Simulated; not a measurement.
**Single-point calculation of CrI2**

System: CrI2 (Cmc2₁, 6 atoms in the cell).
Method: DFT, PBE, plane waves, PAW, spin-polarised.

The structure derives from an entry of the Crystallography Open Database.

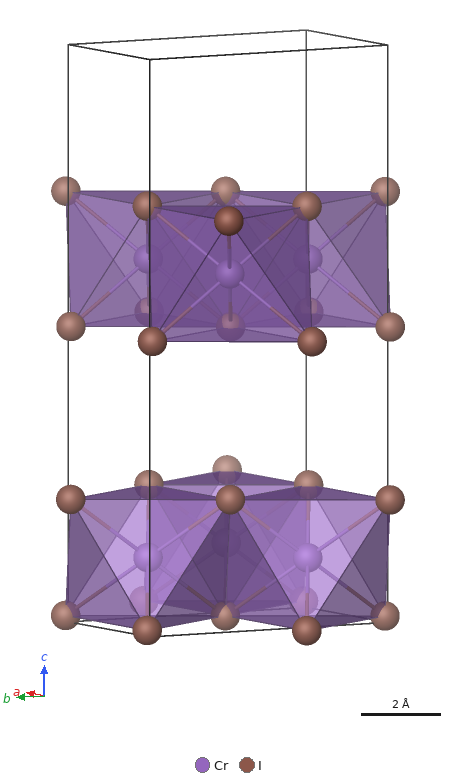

**Figure 1.** The input geometry (polyhedral view of the cell 2 times as large as that of the calculation, set on its symmetry axes, seen at an oblique angle; polyhedra are completed across the faces of the cell). An atom can appear more than once, as a periodic image.

**The input**
```yaml
crystal:
  lattice:
    - [2.086642129, -3.5045447248, 0.0]
    - [2.086642129, 3.5045447248, 0.0]
    - [0.0, 0.0, 14.8304315876]
  atoms:
    - { symbol: Cr, position: [0.3360471269, 0.6639528731, 0.8796004288], spin: 4.0 }
    - { symbol: Cr, position: [0.6639528731, 0.3360471269, 0.3796004288], spin: 4.0 }
    - { symbol: I, position: [0.661065333, 0.338934667, 0.770865395] }
    - { symbol: I, position: [0.338934667, 0.661065333, 0.270865395] }
    - { symbol: I, position: [0.9888982127, 0.0111017873, 0.4885341762] }
    - { symbol: I, position: [0.0111017873, 0.9888982127, -0.0114658238] }
basis:
  ecutwfc: 420
  ecutrho_ratio: 4
kpoints:
  mp_grid: { grid: [8, 8, 2] }
hamiltonian:
  xc: pbe
scf:
  occupations: { method: gaussian, width: 0.3 }
output:
  forces: true
  stress: true
  write_density: true
  write_potential: true
  elf: true
  volumetric_format: npy
magnetization:
  spin_polarized: true
```

Run as:
```bash
dft run input.yaml --threads 4 --pin off --max-ram 7168MiB --backend cpu --events-out ev --progress --plain --runs-dir out
```

**The program's output**
```
Engine: dft, aarch64-unknown-linux-gnu
Pseudopotentials: kind: paw
Pseudopotential: Cr, paw, valence charge 14, recommended cutoff 420 eV (normal), Cr.paw
Pseudopotential: I, paw, valence charge 17, recommended cutoff 420 eV (normal), I.paw
Functional definition: PBE
  parameter kappa = 0.804
  parameter beta = 0.06672455060314922
  exchange = pbe_x(kappa = kappa, mu = beta*pi^2/3)
  correlation = pbe_c(beta = beta)
Crystal: 6 atoms, lattice volume = 216.902 Å³
Basis set: ecut = 420 eV, 4197 PW (Γ), exchange–correlation on 60×60×200 points (8 copies of the dense FFT grid, shifted against one another)
Bands: 63, of which v1, the nominal top of the filled ones, is band 48 counted from 1 (47 counted from 0)
Symmetry: 4 space group operations
Space group: Cmc21 (ITA 36), of the structure as read, at distance tolerance 6.0e-5 Å
Magnetic group: BNS 36.172 (UNI 270), of the structure as read, at distance tolerance 6.0e-5 Å
k-points: 42 of 128
Non-local potential: Cr, projectors of the file, l = 0: 3, l = 1: 2, l = 2: 3, l = 3: 1
Non-local potential: I, projectors of the file, l = 0: 2, l = 1: 2, l = 2: 2, l = 3: 2
PAW form: soft (Blöchl's): semilocal exchange-correlation on the pseudo side does not see the compensation charge
PAW one-centre angular grid: Cr, 590 points (default); XC on 64 Gauss nodes
PAW one-centre angular grid: I, 590 points (default); XC on 64 Gauss nodes
Initial density: superposition of atomic densities (chi_scale 0.1, normalization cell, long waves kept (reshape's long-wave potential 0.14 eV rms))
Starting moments: Σ|m| = 8 μB on 2 of 6 sites
Initial wavefunctions: pseudopotential atomic-orbital guess
Functional: x = pbe(κ = 0.804, μ = 0.2195149727645171), c = pbe(β = 0.06672455060314922)
SCF iter   1: F=—  HF=-36810.402858 eV  |F-HF|=—  |Δ(HF+E_count)|=         —  Δρ=3.13e-2 (↑3.13e-2 ↓1.49e-2)  dr2=7.35e0  dr2_m=5.66e-1  M=8.000 μB ∫|m|=8.507 μB  β_m=0.30  ethr=3.10e-3  ⟨swp⟩=7.5  Hψ=21591  notcnv=0
Mixer restart at iter 1: flushing history
preconditioner: auto → none  [metal: Δε(μ)=0.024 eV  Ē_g=8.615 eV  σ=0.300 eV  W_gap=0.04  n_scr=52 (ndim 8)  ℏωp=15.9 eV  f_vac=0.182  D(μ)=5.19/eV (n_scr^D=38)  sad-step TF]
SCF iter   2: F=—  HF=-36809.554676 eV  |F-HF|=—  |Δ(HF+E_count)|=   8.48e-1  Δρ=1.61e-2 (↑1.61e-2 ↓1.17e-2)  dr2=3.59e0  dr2_m=1.70e-1  M=8.000 μB ∫|m|=8.429 μB  β_m=0.48  ethr=3.10e-3  ⟨swp⟩=2.1  Hψ=6858  notcnv=0  defer=540
SCF iter   3: F=—  HF=-36808.891099 eV  |F-HF|=—  |Δ(HF+E_count)|=   6.64e-1  Δρ=5.78e-3 (↑5.78e-3 ↓5.19e-3)  dr2=7.10e-1  dr2_m=1.02e-2  M=8.000 μB ∫|m|=8.317 μB  β_m=0.42  ethr=3.10e-3  ⟨swp⟩=4.0  Hψ=10756  notcnv=0  defer=545
SCF iter   4: F=—  HF=-36808.830162 eV  |F-HF|=—  |Δ(HF+E_count)|=   6.09e-2  Δρ=3.24e-3 (↑3.24e-3 ↓2.39e-3)  dr2=1.31e-2  dr2_m=1.07e-2  M=8.000 μB ∫|m|=8.350 μB  β_m=0.55  ethr=7.40e-4  ⟨swp⟩=2.4  Hψ=8432  notcnv=0  defer=543
SCF iter   5: F=—  HF=-36808.888728 eV  |F-HF|=—  |Δ(HF+E_count)|=   5.86e-2  Δρ=1.07e-3 (↑1.07e-3 ↓7.34e-4)  dr2=2.93e-3  dr2_m=8.64e-4  M=8.000 μB ∫|m|=8.342 μB  β_m=0.58  ethr=1.37e-5  ⟨swp⟩=2.0  Hψ=9409  notcnv=0  defer=549
SCF iter   6: F=—  HF=-36808.896041 eV  |F-HF|=—  |Δ(HF+E_count)|=   7.31e-3  Δρ=2.90e-4 (↑2.90e-4 ↓1.36e-4)  dr2=1.68e-4  dr2_m=4.74e-5  M=8.000 μB ∫|m|=8.334 μB  β_m=0.72  ethr=3.05e-6  ⟨swp⟩=2.0  Hψ=8982  notcnv=0  defer=550
SCF iter   7: F=—  HF=-36808.896341 eV  |F-HF|=—  |Δ(HF+E_count)|=   3.00e-4  Δρ=1.16e-4 (↑1.16e-4 ↓3.77e-5)  dr2=4.23e-5  dr2_m=5.75e-6  M=8.000 μB ∫|m|=8.330 μB  β_m=0.71  ethr=1.75e-7  ⟨swp⟩=2.5  Hψ=9502  notcnv=0  defer=551
SCF iter   8: F=—  HF=-36808.896345 eV  |F-HF|=—  |Δ(HF+E_count)|=   4.18e-6  Δρ=5.42e-5 (↑5.42e-5 ↓1.67e-5)  dr2=9.52e-6  dr2_m=1.46e-6  M=8.000 μB ∫|m|=8.330 μB  β_m=0.75  ethr=4.41e-8  ⟨swp⟩=2.0  Hψ=7634  notcnv=0  defer=551
SCF iter   9: F=—  HF=-36808.896347 eV  |F-HF|=—  |Δ(HF+E_count)|=   1.47e-6  Δρ=2.23e-5 (↑2.23e-5 ↓1.18e-5)  dr2=3.10e-6  dr2_m=1.56e-7  M=8.000 μB ∫|m|=8.330 μB  β_m=0.64  ethr=9.92e-9  ⟨swp⟩=2.2  Hψ=6662  notcnv=0  defer=551
SCF iter  10: F=—  HF=-36808.896347 eV  |F-HF|=—  |Δ(HF+E_count)|=   2.76e-7  Δρ=1.25e-5 (↑1.25e-5 ↓5.59e-6)  dr2=1.36e-6  dr2_m=8.19e-8  M=8.000 μB ∫|m|=8.330 μB  β_m=0.51  ethr=3.23e-9  ⟨swp⟩=2.0  Hψ=7488  notcnv=0  defer=551
SCF iter  11: F=—  HF=-36808.896347 eV  |F-HF|=—  |Δ(HF+E_count)|=   3.32e-7  Δρ=5.77e-6 (↑5.77e-6 ↓1.14e-6)  dr2=8.40e-8  dr2_m=1.79e-8  M=8.000 μB ∫|m|=8.329 μB  β_m=0.60  ethr=1.42e-9  ⟨swp⟩=2.0  Hψ=6297  notcnv=0  defer=551
SCF iter  12: F=-36808.896347 eV  HF=-36808.896347 eV  |F-HF|=2.52e-9  |Δ(HF+E_count)|=   9.66e-9  Δρ=9.27e-7 (↑9.27e-7 ↓6.34e-7)  dr2=3.73e-9  dr2_m=6.10e-10  M=8.000 μB ∫|m|=8.329 μB  ethr=8.75e-11  ⟨swp⟩=16.0  Hψ=39480  notcnv=0
SCF 1 converged in 12 iterations: F = -36808.896347 eV  dr2 = 3.73e-9
  greatest PAW one-centre occupation: 1.000 electrons in one spin orbital (limit 2), on the Cr atom at site 1 (counted from 0), in its partial waves of l = 0
```

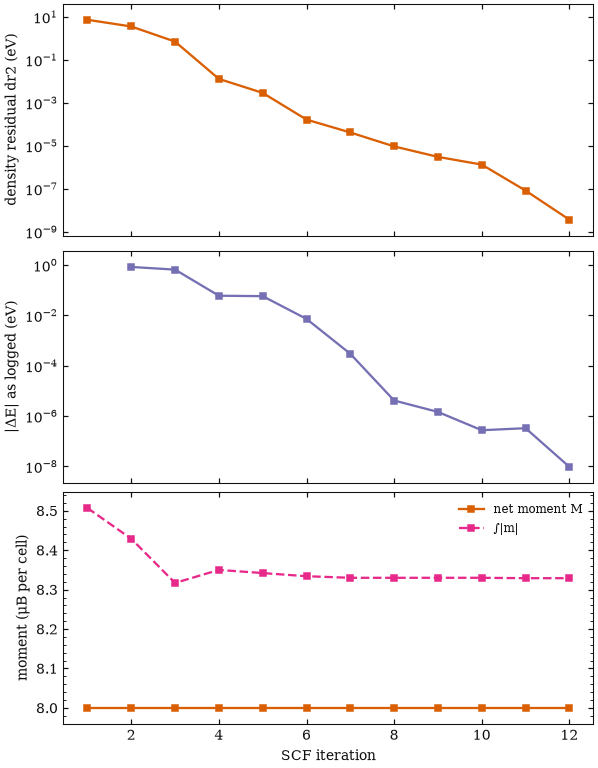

**Figure 2.** Convergence of the self-consistent field: density residual dr2, size of the energy change and magnetic moment against the SCF iteration. The residual falls at every step. The net moment stays at 8.0 μB per cell.

```
SCF converged after 12 iterations
Magnetization: 8.0000 μB (52.0000 up, 44.0000 down)
Absolute magnetization: 8.3366 μB (∫|ρ↑−ρ↓|, with the PAW one-centre terms)
Spin contamination: 0.1556 ħ² per cell (⟨S²⟩ above its minimum at these occupations)
Per-site moments (μB) at R_I (Å): [(3.6630625558554164, 1.1513180578529134), (3.663062555855418, 1.1513180578529134), (-0.0318002776755684, 1.1513180578529134), (-0.03180027767556786, 1.1513180578529134), (-0.03187838804998546, 1.1518489987663119), (-0.03187838804998572, 1.1518489987663116)]
Free energy (F): -36808.896347 eV
Harris-Foulkes:  -36808.896347 eV  (|F-HF|=2.52e-9)
Internal energy: -36808.642821 eV  (E = F + TS)
E sigma→0 (E₀):  -36808.769584 eV
Entropy (-TS):   -0.253525 eV (-42.254 meV/atom)
Fermi energy:    6.758695 eV
--- Per-component energies (eV) ---
  E_band       = -2173.170578
  E_kinetic    = 1436.386711
  E_local      = -14207.468564  (includes V_loc(G=0)·N_el)
  E_nonlocal   = -190.208724
  E_hartree    = 6905.863062
  E_xc         = -785.200890
  E_vxc        = -861.949373  (∫ρ·V_xc dr)
  E_paw        = -21666.800906  (= ΣΔE_a)
  E_vpaw       = -2161.656347  (= ΣTr[D̂ρ^β])
  E_aug_tail   = 0.000740  (compensation charges beyond the density's cutoff)
  E_ewald      = -8301.214251
  E_smearing   = -0.253525  (= −TS)
  E_closure    = 0.000000  (closes the sum)
  Σ components = -36808.896347   (vs F -36808.896347, Δ=0.00e0)
--- Forces (eV/Å), atoms counted from 1 ---
  atom   1  Cr     0.00000000     0.00037036     0.00465315
  atom   2  Cr     0.00000000    -0.00037036     0.00465315
  atom   3  I      0.00000000    -0.06147622    -0.01165388
  atom   4  I      0.00000000     0.06147622    -0.01165388
  atom   5  I      0.00000000    -0.06176100     0.00698137
  atom   6  I      0.00000000     0.06176100     0.00698137
  max |Σ_I F_I| component: 3.87e-5 eV/Å
--- Stress (GPa, compression-positive) ---
       -0.060071       0.000000       0.000000
        0.000000       0.449555       0.000000
        0.000000       0.000000       0.093488
  P = ⅓ Tr σ = 0.1610 GPa (1.610 kbar)
--- Band table (eV; the first three rows and the last of 84) ---
  k-point 0 ↑: bands = ["-66.2261", "-66.2261", "-38.8800", "-38.8800", "-38.8758", "-38.8758", "-38.8746", "-38.8746", "-38.8709", "-38.8709", "-38.8633", "-38.8633", "-38.8590", "-38.8590", "-38.8579", "-38.8579", "-38.8535", "-38.8535", "-38.8530", "-38.8530", "-38.8488", "-38.8488", "-37.6627", "-37.6627", "-37.5890", "-37.5890", "-37.5842", "-37.5842", "-7.2176", "-7.1724", "-6.5926", "-6.5296", "1.4511", "1.8302", "3.2666", "3.2742", "3.2767", "3.2849", "3.8348", "4.6449", "4.8957", "4.9050", "4.9206", "4.9367", "5.0106", "5.0112", "5.0615", "5.0702", "5.2720", "5.3245", "6.9523", "6.9813", "7.1371", "7.1673", "9.1918", "10.0224", "10.0881", "10.3221", "11.9372", "11.9774", "12.2831", "12.5009", "12.5985"]
  k-point 1 ↑: bands = ["-66.2261", "-66.2261", "-38.8800", "-38.8800", "-38.8758", "-38.8758", "-38.8746", "-38.8746", "-38.8709", "-38.8709", "-38.8633", "-38.8633", "-38.8590", "-38.8590", "-38.8579", "-38.8579", "-38.8535", "-38.8535", "-38.8530", "-38.8530", "-38.8488", "-38.8488", "-37.6627", "-37.6627", "-37.5890", "-37.5890", "-37.5842", "-37.5842", "-7.1961", "-7.1961", "-6.5601", "-6.5601", "1.6194", "1.6194", "3.2716", "3.2716", "3.2795", "3.2795", "4.2359", "4.2359", "4.9051", "4.9051", "4.9208", "4.9208", "5.0109", "5.0109", "5.0687", "5.0687", "5.3091", "5.3091", "6.9669", "6.9669", "7.1527", "7.1527", "9.7018", "9.7018", "10.0632", "10.0632", "11.9573", "11.9573", "12.5095", "12.5095", "12.7880"]
  k-point 2 ↑: bands = ["-66.2261", "-66.2261", "-38.8799", "-38.8799", "-38.8757", "-38.8757", "-38.8745", "-38.8745", "-38.8708", "-38.8708", "-38.8634", "-38.8634", "-38.8591", "-38.8591", "-38.8579", "-38.8579", "-38.8536", "-38.8536", "-38.8530", "-38.8530", "-38.8487", "-38.8487", "-37.6628", "-37.6628", "-37.5889", "-37.5889", "-37.5847", "-37.5847", "-7.1325", "-7.0889", "-6.5519", "-6.4930", "1.5633", "1.9054", "2.8952", "2.9976", "3.2814", "3.2961", "4.0472", "4.0695", "4.0994", "4.5121", "4.5428", "4.6935", "5.0585", "5.0654", "5.3270", "5.3336", "5.4944", "5.5935", "6.6232", "6.6787", "7.0284", "7.0674", "9.7780", "10.6057", "10.7344", "10.7501", "11.5238", "11.8603", "12.2301", "12.7047", "12.7504"]
  k-point 41 ↓: bands = ["-62.4646", "-62.4646", "-38.8854", "-38.8854", "-38.8814", "-38.8814", "-38.8806", "-38.8806", "-38.8765", "-38.8765", "-38.8690", "-38.8690", "-38.8646", "-38.8646", "-38.8610", "-38.8610", "-38.8566", "-38.8566", "-38.8565", "-38.8565", "-38.8524", "-38.8524", "-34.0863", "-34.0863", "-33.8138", "-33.8138", "-33.8108", "-33.8108", "-6.4493", "-6.4493", "-6.3125", "-6.3125", "1.4653", "1.4653", "2.0840", "2.0840", "3.5384", "3.5384", "3.6583", "3.6583", "3.7934", "3.7934", "3.9011", "3.9011", "7.8503", "7.8503", "8.8034", "8.8034", "8.8136", "8.8136", "9.3424", "9.3424", "9.3799", "9.3799", "10.2237", "10.2237", "10.7869", "10.7869", "12.2290", "12.2290", "12.9496", "12.9496", "13.3272"]
```

**File rho_z.tsv**
```
# z_ang	rho[e/angstrom^3]	rho_spin[e/angstrom^3]
# format = dft-planar-average/11
# lattice	2.086642129	-3.504544725	0.000000000
# lattice	2.086642129	3.504544725	0.000000000
# lattice	0.000000000	0.000000000	14.830431588
# sites	6
# site	24	2.086642129	1.149160353	13.044853984
# site	24	2.086642129	-1.149160353	5.629638190
# site	53	2.086642129	-1.128921326	11.432266504
# site	53	2.086642129	1.128921326	4.017050710
# site	53	2.086642129	-3.426731305	7.245172678
# site	53	2.086642129	3.426731305	-0.170043115
0.000000	1.009076e0	-1.670210e-4
0.148304	7.647421e-1	-4.257870e-4
0.296609	4.937473e-1	-4.072843e-4
0.444913	3.009250e-1	-2.150286e-4
0.593217	2.048850e-1	2.681898e-5
0.741522	1.486532e-1	2.875776e-4
0.889826	1.040340e-1	4.769477e-4
1.038130	7.112267e-2	5.924335e-4
1.186435	4.769032e-2	6.178974e-4
1.334739	3.202035e-2	6.112669e-4
1.483043	2.167132e-2	5.714903e-4
1.631347	1.550688e-2	5.434018e-4
1.779652	1.208224e-2	5.115222e-4
1.927956	1.116944e-2	5.089229e-4
2.076260	1.221108e-2	5.120699e-4
2.224565	1.579199e-2	5.462040e-4
2.372869	2.215732e-2	5.775284e-4
2.521173	3.279629e-2	6.199651e-4
2.669478	4.885203e-2	6.264125e-4
2.817782	7.281815e-2	5.987040e-4
2.966086	1.063753e-1	4.779236e-4
3.114391	1.516832e-1	2.819942e-4
3.262695	2.089545e-1	1.340744e-5
3.410999	3.093908e-1	-2.331603e-4
3.559304	5.086182e-1	-4.236546e-4
3.707608	7.813741e-1	-4.262665e-4
3.855912	1.020506e0	-1.328255e-4
4.004217	1.128439e0	7.772009e-4
4.152521	1.064532e0	2.566486e-3
4.300825	8.558454e-1	5.593414e-3
4.449129	5.924798e-1	1.023014e-2
4.597434	3.909888e-1	1.758849e-2
4.745738	3.023841e-1	2.911540e-2
4.894042	2.938414e-1	4.857043e-2
5.042347	3.581032e-1	8.060706e-2
5.190651	5.203533e-1	1.293435e-1
5.338955	7.631101e-1	1.963949e-1
5.487260	9.956504e-1	2.636513e-1
5.635564	1.087974e0	2.917316e-1
5.783868	9.804452e-1	2.591667e-1
5.932173	7.420259e-1	1.906028e-1
6.080477	5.031578e-1	1.247233e-1
6.228781	3.487317e-1	7.748344e-2
6.377086	2.911299e-1	4.657190e-2
6.525390	3.043864e-1	2.793388e-2
6.673694	3.994839e-1	1.683473e-2
6.821999	6.073709e-1	9.749946e-3
6.970303	8.709185e-1	5.285501e-3
7.118607	1.072951e0	2.378886e-3
7.266911	1.126662e0	6.791229e-4
7.415216	1.009076e0	-1.670210e-4
7.563520	7.647421e-1	-4.257870e-4
7.711824	4.937473e-1	-4.072843e-4
7.860129	3.009250e-1	-2.150286e-4
8.008433	2.048850e-1	2.681898e-5
8.156737	1.486532e-1	2.875776e-4
8.305042	1.040340e-1	4.769477e-4
8.453346	7.112267e-2	5.924335e-4
8.601650	4.769032e-2	6.178974e-4
8.749955	3.202035e-2	6.112669e-4
8.898259	2.167132e-2	5.714903e-4
9.046563	1.550688e-2	5.434018e-4
9.194868	1.208224e-2	5.115222e-4
9.343172	1.116944e-2	5.089229e-4
9.491476	1.221108e-2	5.120699e-4
9.639781	1.579199e-2	5.462040e-4
9.788085	2.215732e-2	5.775284e-4
9.936389	3.279629e-2	6.199651e-4
10.084693	4.885203e-2	6.264125e-4
10.232998	7.281815e-2	5.987040e-4
10.381302	1.063753e-1	4.779236e-4
10.529606	1.516832e-1	2.819942e-4
10.677911	2.089545e-1	1.340744e-5
10.826215	3.093908e-1	-2.331603e-4
10.974519	5.086182e-1	-4.236546e-4
11.122824	7.813741e-1	-4.262665e-4
11.271128	1.020506e0	-1.328255e-4
11.419432	1.128439e0	7.772009e-4
11.567737	1.064532e0	2.566486e-3
11.716041	8.558454e-1	5.593414e-3
11.864345	5.924798e-1	1.023014e-2
12.012650	3.909888e-1	1.758849e-2
12.160954	3.023841e-1	2.911540e-2
12.309258	2.938414e-1	4.857043e-2
12.457563	3.581032e-1	8.060706e-2
12.605867	5.203533e-1	1.293435e-1
12.754171	7.631101e-1	1.963949e-1
12.902475	9.956504e-1	2.636513e-1
13.050780	1.087974e0	2.917316e-1
13.199084	9.804452e-1	2.591667e-1
13.347388	7.420259e-1	1.906028e-1
13.495693	5.031578e-1	1.247233e-1
13.643997	3.487317e-1	7.748344e-2
13.792301	2.911299e-1	4.657190e-2
13.940606	3.043864e-1	2.793388e-2
14.088910	3.994839e-1	1.683473e-2
14.237214	6.073709e-1	9.749946e-3
14.385519	8.709185e-1	5.285501e-3
14.533823	1.072951e0	2.378886e-3
14.682127	1.126662e0	6.791229e-4
```

**Key numbers**

| quantity | value |
| --- | --- |
| outcome | converged |
| space group (tolerance 0.01 Å) | Cmc2₁ (36) |
| electrons treated | 96 |
| free energy | −36808.8963 eV |
| Fermi energy | 6.759 eV |
| net moment of the cell | 8.00 μB |
| integrated absolute moment | 8.34 μB |
| pressure | 0.16 GPa |
| largest force (length of the vector) | 0.063 eV/Å |
| hardware | 4 threads of Arm Neoverse V2, 24 GiB of memory available, shared host |
| wall time | 38 s (CPU time 2.4 min) |
| peak memory | 1.1 GiB |

**Remarks**

Settings chosen away from the usual ones: scf.occupations.method = "gaussian", scf.occupations.width = 0.3. These settings are looser than, or depart from, a standard set-up, so the numbers are not reference values for this system.
